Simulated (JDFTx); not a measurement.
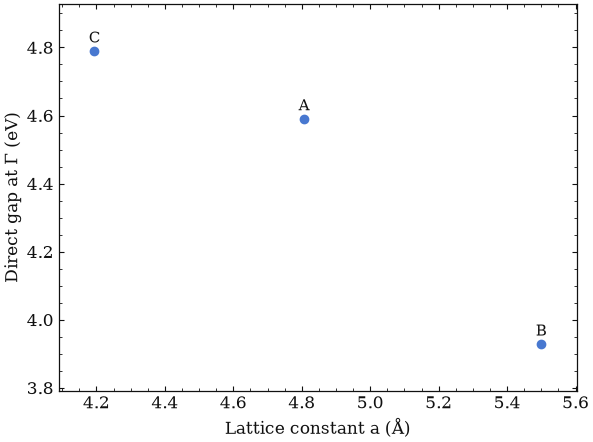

Direct gap at Γ, for three rocksalt crystals against the lattice constant, each in its database cell. All by JDFTx with PBEsol, without spin-orbit coupling, no moments; potentials: PseudoDojo-SR-PBEsol-0.4.1-standard with smoothed tails.

### Which letter is which compound? They are BaO, CaO and MgO.

A is CaO; B is BaO; C is MgO.

### How does the value at Γ change from Mg to Ba?

MgO 4.79, CaO 4.59 and BaO 3.93 eV: it falls at each step to the heavier element.

| compound | a (Å) | k mesh | Γ (eV) | smallest gap found (eV) |
| --- | --- | --- | --- | --- |
| MgO | 4.194 | 11×11×11 | 4.79 | 4.79 |
| CaO | 4.807 | 10×10×10 | 4.59 | 3.56 |
| BaO | 5.500 | 8×8×8 | 3.93 | 1.83 |

LDA, GGA and most meta-GGA functionals understate gaps. MgO and CaO: the cell is a database's computed one. BaO: this release of the barium file is off. BaO: spin-orbit coupling is left out, which matters for Ba. The cells aren't all at rest for this functional, so they lie at different pressures. In CaO and BaO the smallest gap is indirect or lies off these points.

Time and hardware: 3 timed runs behind this (PBEsol single point; inputs of 2 atoms) took 57 s to 1.9 min of wall time each, on one thread of Arm Neoverse V1 or Intel Xeon Platinum 8259CL (Skylake/Cascade Lake). Launch command of the longest: `jdftx -c 1 -i CaO.in -o CaO.out`. The hosts were shared with other jobs, which can slow a run.
